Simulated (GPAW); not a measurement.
# CaSe (I4/mmm) in GPAW: relaxation of the atoms with PBE

Aim: the relaxation of the atoms of CaSe with PBE.

Program: GPAW 26.7.0. These are calculated values, not measurements. Logs are shortened: lines on timing, memory, paths and dates and some standing lists are left out, and cuts for length are marked. The log counts tension as positive stress, the text compression.

## Step 1: The cell of the first run

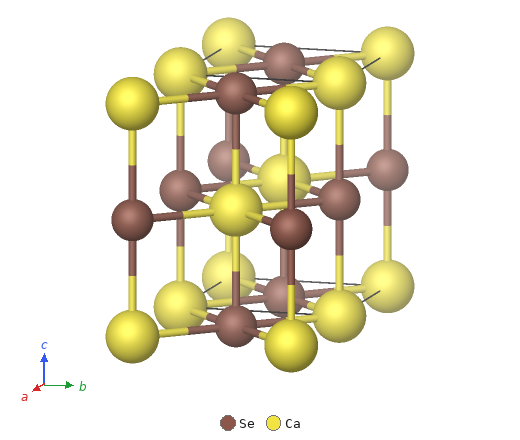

The structure, seen slightly off an axis (selenium brown, calcium yellow).

## Step 2: Relaxation of the atoms, PBE (strain = 0.01)

File run.py:

```python
from ase.io import read, write
from ase.optimize import BFGS
from gpaw import GPAW, PW

atoms = read('POSCAR')

calc = GPAW(mode=PW(600),
            xc='PBE',
            kpts={'size': (8, 8, 8), 'gamma': True},
            occupations={'name': 'fermi-dirac', 'width': 0.05},
            nbands=16,
            convergence={'density': 1e-05, 'forces': 0.0001},
            maxiter=150,
            txt='gpaw.txt')
atoms.calc = calc
opt = BFGS(atoms, trajectory='relax.traj', logfile='-')
done = opt.run(fmax=0.02, steps=60)
calc.write('gs.gpw')
write('result.traj', atoms)
print('Converged:', done)
print('Cell:', atoms.cell.cellpar().round(4))
print('Volume:', round(atoms.get_volume(), 4))
print(atoms.get_scaled_positions().round(5))
```

File POSCAR:

```
CaSe
1.0
    0.0000000000      2.9560000000      2.9560000000
    2.9855600000      0.0000000000      2.9560000000
    2.9855600000      2.9560000000      0.0000000000
Se Ca
1 1
Direct
    0.5000000000      0.5000000000      0.5000000000
    0.0000000000      0.0000000000      0.0000000000
```

Potentials or basis: GPAW PAW data sets (gpaw-data 1.2.1), pw.

The run is started by

```console
OMP_NUM_THREADS=1 python run.py
```

gpaw.txt:

```text
__  _  _
 | _ |_)|_||  |
 |__||  | ||/\| - 26.7.0

Input parameters:
  mode=PW(ecut=600.0),
  convergence={'density': 1e-05, 'forces': 0.0001},
  kpts=MonkhorstPack(size=(8, 8, 8), gamma=True),
  maxiter=150,
  nbands=16,
  occupations=Occupations(name='fermi-dirac', width=0.05),
  xc=XC(name='PBE')

Diagonalizing LCAO Hamiltonian
Converting LCAO to pw mode

                Se

       Ca

Atoms  # Å, Bohr magnetons
|   | symbol |        x |        y |        z |    initial magnetic moments |
|---|--------|----------|----------|----------|-----------------------------|
| 0 |     Se | 2.985560 | 2.956000 | 2.956000 | ( 0.0000,  0.0000,  0.0000) |
| 1 |     Ca | 0.000000 | 0.000000 | 0.000000 | ( 0.0000,  0.0000,  0.0000) |

Unit cell  # Å
| periodic |        x |        y |        z |  lengths |    angles |
|----------|----------|----------|----------|----------|-----------|
|      yes | 0.000000 | 2.956000 | 2.956000 | 4.180415 | 59.670307 |
|      yes | 2.985560 | 0.000000 | 2.956000 | 4.201369 | 60.164846 |
|      yes | 2.985560 | 2.956000 | 0.000000 | 4.201369 | 60.164846 |

Number of symmetries: 16
Symmetry operations  # r_c * U_cc + t_c -> r_c
|    | kind |            matrix            |
|----|------|------------------------------|
|  0 |  σ   |  1, 0, 0,  1, 0,-1,  1,-1, 0 |
|  1 |  C2  |  1, 0, 0,  1,-1, 0,  1, 0,-1 |
|  2 |  E   |  1, 0, 0,  0, 1, 0,  0, 0, 1 |
|  3 |  σ   |  1, 0, 0,  0, 0, 1,  0, 1, 0 |
|  4 |  C2  |  0, 1,-1,  1, 0,-1,  0, 0,-1 |
|  5 |  σ   |  0, 1,-1,  0, 1, 0, -1, 1, 0 |
|  6 |  S4  |  0, 1,-1,  0, 0,-1,  1, 0,-1 |
|  7 |  C4  |  0, 1,-1, -1, 1, 0,  0, 1, 0 |
|  8 |  S4  |  0,-1, 1,  1,-1, 0,  0,-1, 0 |
|  9 |  C4  |  0,-1, 1,  0, 0, 1, -1, 0, 1 |
| 10 |  C2  |  0,-1, 1,  0,-1, 0,  1,-1, 0 |
| 11 |  σ   |  0,-1, 1, -1, 0, 1,  0, 0, 1 |
| 12 |  C2  | -1, 0, 0,  0, 0,-1,  0,-1, 0 |
| 13 |  i   | -1, 0, 0,  0,-1, 0,  0, 0,-1 |
| 14 |  σ   | -1, 0, 0, -1, 1, 0, -1, 0, 1 |
| 15 |  C2  | -1, 0, 0, -1, 0, 1, -1, 1, 0 |

BZ-sampling:
  Number of BZ points: 512
  Number of IBZ points: 59

  Monkhorst-Pack size: [8, 8, 8]
  Monkhorst-Pack shift: [0.0625, 0.0625, 0.0625]

K-points  # in reciprocal-cell coordinates
|     |                                coordinates |     weight |
|-----|--------------------------------------------|------------|
|   0 | (  0.00000000,   0.00000000,   0.00000000) | 0.00195312 |
|   1 | (  0.00000000,   0.12500000,   0.12500000) | 0.00390625 |
|   2 | (  0.00000000,   0.25000000,   0.25000000) | 0.00390625 |
|   3 | (  0.00000000,   0.37500000,   0.37500000) | 0.00390625 |
|   4 | (  0.00000000,   0.50000000,   0.50000000) | 0.00195312 |
|   5 | (  0.12500000,   0.12500000,   0.00000000) | 0.00781250 |
|   6 | (  0.12500000,   0.12500000,   0.12500000) | 0.01562500 |
|   7 | (  0.12500000,   0.25000000,   0.12500000) | 0.01562500 |
|   8 | (  0.12500000,   0.25000000,   0.25000000) | 0.01562500 |
|   9 | (  0.12500000,   0.37500000,   0.25000000) | 0.01562500 |
| ... |                                            |            |
|  58 | (  0.50000000,   0.50000000,   0.50000000) | 0.00781250 |

Plane wave coefficients: 1791
Cutoff: 600.0 eV

Spin-components: 1 (collinear spins)
Bands:           16
Projectors:      10
Spin-degeneracy: 2
Datatype:        complex128

Parallelization:
  kpt:    1
  domain: 1
  band:   1

Density:
  Valence electrons: 16.0
  Components: 1
  Grid points: [24 24 24]
  Charge: 0.0  # |e|

Potential:
  Grid points: [24 24 24]

species:
  Se:
    name:    Selenium
    Z:       34.0
    valence: 6
    core:    28
    charge:  0.0  # [|e|]
    compensation charges:
      type: gauss
      rc: 0.27  # [Å]
      lmax: 2
    cutoffs:
      filter: 1.77  # [Å]
      core: 2.67  # [Å]
    projectors
    | kind |    occ | energy [eV] | rcut [Å] |
    |------|--------|-------------|----------|
    |   4s |  2.000 |     -17.277 |    0.847 |
    |   4p |  4.000 |      -6.512 |    1.005 |
    |    s |        |       9.935 |    0.847 |
    |    p |        |      20.699 |    1.005 |
    |    d |        |       0.000 |    0.847 |

    Using partial waves for Se as LCAO basis

  Ca:
    name:    Calcium
    Z:       20.0
    valence: 10
    core:    10
    charge:  0.0  # [|e|]
    compensation charges:
      type: gauss
      rc: 0.37  # [Å]
      lmax: 2
    cutoffs:
      filter: 2.10  # [Å]
      core: 1.17  # [Å]
    projectors
    | kind |    occ | energy [eV] | rcut [Å] |
    |------|--------|-------------|----------|
    |   3s |  2.000 |     -47.086 |    1.175 |
    |   4s |  2.000 |      -3.766 |    1.175 |
    |   3p |  6.000 |     -28.008 |    1.154 |
    |    p |        |      -0.797 |    1.154 |
    |    d |        |       0.000 |    0.937 |

    Using partial waves for Ca as LCAO basis

Reference energy: -84614.401363  # eV

eigensolver:
  PPCG
  Converge bands: occupied
  niter=2

density mixing:
  MSR1-Mixer
  Pratt-step length: 0.05
  Maximum mixing coefficient: 0.75
  Old densities: 10
  SVD Regularization: 0.005
  Good broyden scale: 1.0
  Trust region scale: 1.0
  Backstep threshold: 4.0
  History deletion threshold: 6.0
  Fourier metric: weight=20.0, sigma=0.015

occupation numbers:
  Fermi-Dirac:
    width: 0.0500  # eV

poisson solver:
  ecut: 4800.0  # eV

xc functional:
  name: PBE with 2 nearest neighbor stencil

convergence criteria:
- Maximum integral of absolute [dens]ity change: 1e-05 electrons / valence electron
- Maximum change in the atomic [forces] across last 2 cycles: 0.0001 eV/Ang OR
Maximum error relative to the maximum force is below inf
- Maximum [total energy] change in last 3 cyles: 0.0005 eV / valence electron
- Maximum integral of absolute [eigenst]ate change: 4e-08 eV^2 / valence electron
maximum number of iterations: 150

SCF iterations
|iter     | |      energy | eigst |  dens |force |
|---------|-|-------------|-------|-------|------|
|iter:   1| |   -9.556729 | +0.16 |       |      |
|iter:   2| |   -9.598505 | -1.50 | -1.20 |      |
|iter:   3| |   -9.569942 | -2.42 | -1.24 |      |
|iter:   4| |   -9.572614 | -3.37 | -1.57 |      |
|iter:   5| |   -9.569958c| -3.39 | -1.83 |      |
|iter:   6| |   -9.569937c| -5.05 | -2.66 |      |
|iter:   7| |   -9.569943c| -5.92 | -3.07 |      |
|iter:   8| |   -9.569944c| -7.15 | -3.98 |      |
|iter:   9| |   -9.569944c| -8.32c| -4.48 |      |
|iter:  10| |   -9.569944c| -8.81c| -5.39c|      |
|iter:  11| |   -9.569944c| -9.62c| -6.29c|-22.53c|

Converged in 11 steps
Energy contributions relative to reference atoms: (reference = -84614.401363)

Energy contributions:
  Kinetic:          12.757292
  Coulomb:         -10.436159
  Zero:             -0.566921
  External:          0.000000
  Xc:              -11.324156
  Entropy:          -0.000000
  Spinorbit:         0.000000
  ----------------------------
  Free energy:      -9.569944
  Extrapolated:     -9.569944

dipole moment: (-19.711977, -19.516809, -19.516809)  # |e|*Ang

Fermi level: 5.521
Eigenvalues  # (at kpt = [0.000, 0.000, 0.000])
| band index |      eig [eV] | occ [0-2] |
|------------|---------------|-----------|
|          0 |       -35.366 |     2.000 |
|          1 |       -16.385 |     2.000 |
|          2 |       -16.382 |     2.000 |
|          3 |       -16.382 |     2.000 |
|          4 |        -7.344 |     2.000 |
|          5 |         4.408 |     2.000 |
|          6 |         4.412 |     2.000 |
|          7 |         4.412 |     2.000 |
|          8 |         7.715 |     0.000 |
|          9 |         8.087 |     0.000 |
|         10 |         8.150 |     0.000 |
|         11 |         8.150 |     0.000 |
|         12 |         8.665 |     0.000 |
|         13 |         8.692 |     0.000 |
|         14 |        14.113 |     0.000 |
|         15 |        16.629 |     0.000 |

Gap: 2.066 eV
Transition (v -> c):
  (s=0, k=0, n=7, [0.00, 0.00, 0.00]) -> (s=0, k=54, n=8, [0.50, 0.50, 0.00])
Direct/indirect transitions are different
Direct gap: 2.975 eV
Transition at: (s=0, k=4, n=7, [0.00, 0.50, 0.50])

Forces  # eV/Ang
|       x |       y |        z |
|---------|---------|----------|
| 0.00000 | 0.00000 |  0.00000 |  # Se   0
| 0.00000 | 0.00000 | -0.00000 |  # Ca   1

# Writing to gs.gpw (mode='')
```

Wall time 27 s (1 thread of Arm Neoverse V2, shared host); peak memory 0.18 GiB.

What came out:

```
Free energy            : -9.5699 eV
Band gap on the k mesh : 2.07 eV, indirect (least direct gap 2.98 eV)
```

Final structure:
```xyz
2
Lattice="0.0000 2.9560 2.9560 2.9856 0.0000 2.9560 2.9856 2.9560 0.0000" Properties=species:S:1:pos:R:3 pbc="T T T"
Se    2.9856    2.9560    2.9560
Ca    0.0000    0.0000    0.0000
```

Caveat: the density grid can change from cell to cell, which puts small steps into energies and stress; the relaxation stopped at its first step, so nothing moved; later steps reuse the first step's grids. A k mesh can miss the band edges.
